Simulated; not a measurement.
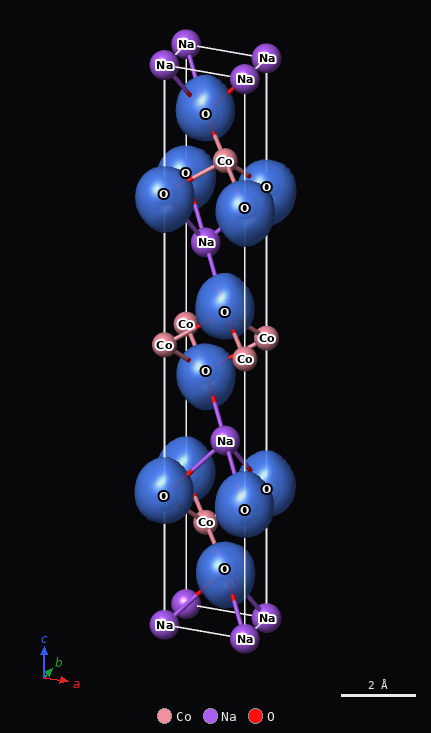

Figure 1: NaCoO2. Isosurface of the ELF at 0.7 (blue), seen slightly off an axis. Only the valence region is drawn (cores and ρ < 0.01 e/Å³ removed). Sticks mark near contacts.

Space group R-3m; a structure from a database of computed crystals, not necessarily the ambient phase; the program warned that a starting moment wasn't kept; spin-polarised, but the moments vanished.

Computed with an electronic-structure code, Kohn-Sham DFT of a periodic cell, PBE with D4, built-in PAW.

Core electrons are frozen (PAW), and the valence fields are smoothed inside the atomic spheres.

Describe the localisation domains.

Answer. The ELF exceeds this value in six regions wrapped around O (the valence shell of each), counted in one cell of 12 atoms. Regions shared between cells count once. Along the contacts the grid gives the following. Co–O (1.94 Å): the ELF peaks at about 0.85 in the valence shell of O, 0.7 Å from its nucleus, and is about 0.25 at the midpoint; no shared electron pair shows on this line. Na–O (2.32 Å): the ELF is about 0.10 at the midpoint (an ionic contact with no shared pair).

Timing: the PBE+D4 cell relaxation behind this (4 atoms in its input) took 32 s of wall time on 2 threads of Intel Xeon 6975P-C (Granite Rapids), with a peak memory of 0.57 GiB. The command was `dft run input.yaml --threads 2 --pin off --max-ram 5632MiB --backend cpu --events-out ev --progress --plain --runs-dir out`. The host was shared, and the program was a development build.
